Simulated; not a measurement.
## Electronic structure of GaSb in real space

Input

```
crystal:
  lattice:
    - [0.0, 3.3909136075, 3.0396027383]
    - [2.7341150259, 0.0, 3.0396027383]
    - [2.7341150259, 3.3909136075, 0.0]
  atoms:
    - { symbol: Ga, position: [0.0, 0.0, 0.0] }
    - { symbol: Sb, position: [0.75, 0.75, 0.75] }
basis:
  ecutwfc: 420
kpoints:
  mp_grid: { grid: [12, 12, 12] }
hamiltonian:
  xc: pbesol
  pseudopotentials: { kind: paw, paw: { folder: soft_1 } }
scf:
  occupations: { method: gaussian, width: 0.15 }
output:
  forces: true
  stress: true
  eigenvalues: true
  write_density: true
  write_potential: true
  elf: true
  volumetric_format: npy
```

Launched as:

```sh
dft run input.yaml --threads 1 --pin off --max-ram 2048MiB --backend cpu --events-out ev --progress --plain --runs-dir out
```

Below, planes, directions and counts refer to the conventional cell (a = 5.47 Å, b = 6.08 Å, c = 6.78 Å, α = 90.00°, β = 90.00°, γ = 90.00°).

Space group F222; changed on purpose from its base cell (strain +e along x and -e along y -0.0500, strain +e along z and -e/2 along x and y +0.1100); PAW files of the earlier set (soft_1).

Level of theory: DFT PBEsol, scalar-relativistic, plane waves, PAW.

The density is the valence pseudo-density of a PAW calculation; it isn't the true density close to the nuclei.

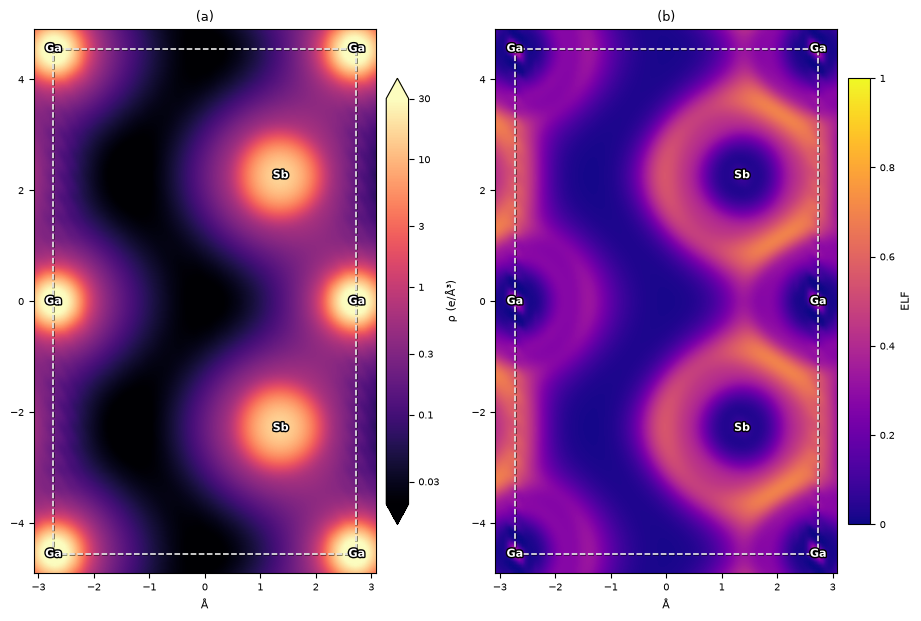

Figure 1. (a) valence electron density; (b) ELF on the (011) plane of the conventional cell.

**Read the bonding off the picture.**

- The section cuts through Ga and Sb sites.
- Ga–Sb (2.66 Å): the density is about 0.41 e/Å³ at the midpoint; the ELF peaks at about 0.70 between the atoms.
- Between the atoms the lowest density in this plane is 0.01 e/Å³.

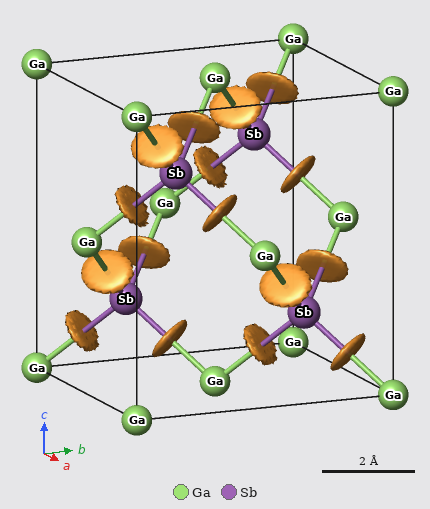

Figure 2. Isosurface of the electron localisation function at 0.65 (orange), seen slightly off an axis. Core shells and regions of very low density are left out. Sticks mark near contacts.

**Identify the bonds, lone pairs and shells in this picture.**

At this value the surface marks out 16 regions between bonded Ga–Sb atoms, counted in one cell of 8 atoms. Any copies at cell faces, edges or corners count once.

**Metal or insulator at this level of theory?**

It has no gap at the Fermi level in this calculation.

Time and hardware: the PBEsol single point behind this (2 atoms in its input) took 68 s on one thread of Arm Neoverse N1, with a peak memory of 0.54 GiB. The host was shared, and the program was a development build.
